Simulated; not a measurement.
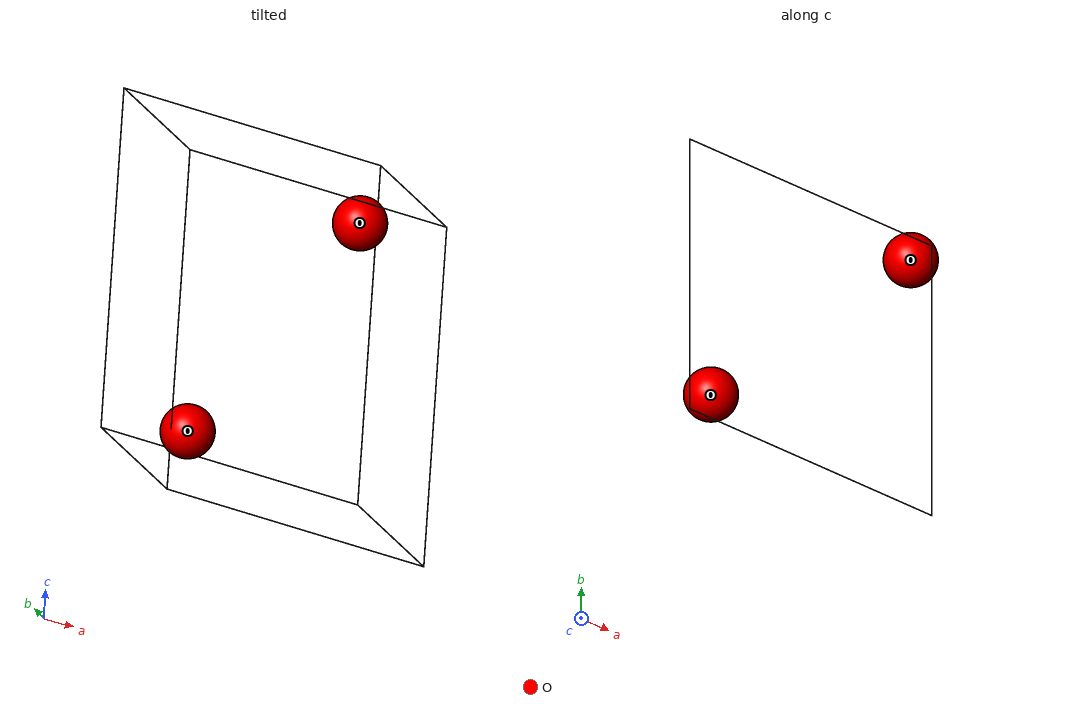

Crystal structure, ball-and-stick style, seen slightly off an axis and along the c axis. The box is the conventional unit cell; atoms on or close to its faces, edges and corners are drawn wherever they repeat.

Unit-cell dimensions: a = 2.53 Å, b = 2.62 Å, c = 3.60 Å, α = 104.67°, β = 100.05°, γ = 109.92°.

Question: How many atoms are there in one cell?

Answer: 2 (oxygen), counting shared atoms by their share.

Question: What space-group symmetry does the structure have?

Answer: P-1 (No. 2), with O on 2i.

Question: Is the bonded network molecular, chain-like, layered or three-dimensional?

Answer: The bonds build separate O2 groups.

Starting structure: a structure as deposited in the Crystallography Open Database. The cell was then strained or its atoms displaced on purpose. An electronic-structure calculation with the program was run on it.

At this level of theory the cell isn't at rest (compressed, at 13 GPa and force components up to 3.7 eV/Å), so its distances can differ from those at equilibrium, the more so the softer the solid.

Cost: the run behind this (2 atoms in its input) took 8.3 s of wall time on one thread of Intel Xeon Platinum 8375C (Ice Lake). The command was `dft run input.yaml --threads 1 --pin off --max-ram 2048MiB --backend cpu --events-out ev --progress --plain --runs-dir out`. The host was shared, so the time is rough. The program was a development build.
